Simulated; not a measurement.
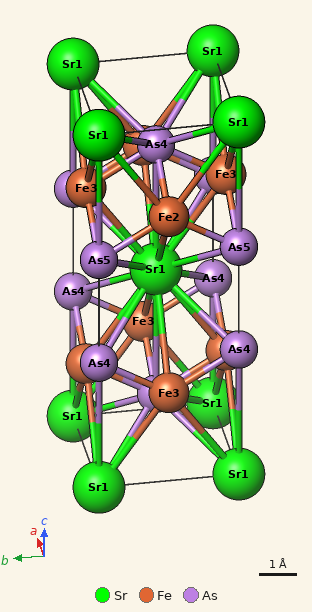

Reference structure: crystalline SrFe₂As₂ (set up in I4/mmm). The picture is a ball-and-stick view of the conventional cell (2 times the calculation's cell), seen from a free direction. Lengths and directions refer to the drawn axes.

Theory: DFT PBEsol, scalar-relativistic, plane waves, PAW. Settings: plane-wave cutoff 420 eV; k-point mesh 12 × 12 × 12; occupations gaussian; smearing width 0.1 eV; no spin polarisation.

Change: The volume is changed by −9.0 %. The cell's shape and the atoms are relaxed at that volume.

What is the effect?

Answer. The energy rises by 34.9 meV per atom. The pressure goes from 0.0 to 7.9 GPa. The volume changes by −9.0 %, with a = b 3.921 → 3.909 Å (−0.3 %), c 11.268 → 10.320 Å (−8.4 %). The largest moves relative to the cell, 0.067 Å, are those of As4 and As5. As4 goes along +c. Fe and Sr stay in place. Some distances before and after: As–Sr 3.989 → 3.721 Å, Fe–Sr 3.432 → 3.237 Å, As–Sr 3.224 → 3.116 Å, As–Fe 2.284 → 2.263 Å. The space group stays I4/mmm (No. 139).

The changed structure in the same view:

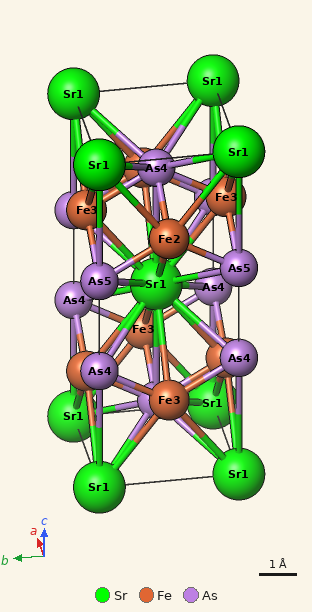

Limits of the set-up: an element that often carries a moment was run without spin polarisation.

Wall time of the runs with 5 atoms in the input: PBEsol fixed-volume relaxation, 2 min; PBEsol single point, 2.9 min. They ran on one thread of Arm Neoverse V2. Launch command: `dft run input.yaml --threads 1 --pin off --max-ram 2560MiB --backend cpu --events-out ev --progress --plain --runs-dir out`. This isn't a like-for-like benchmark. The hosts were shared, so the times are rough. The program was a development build.
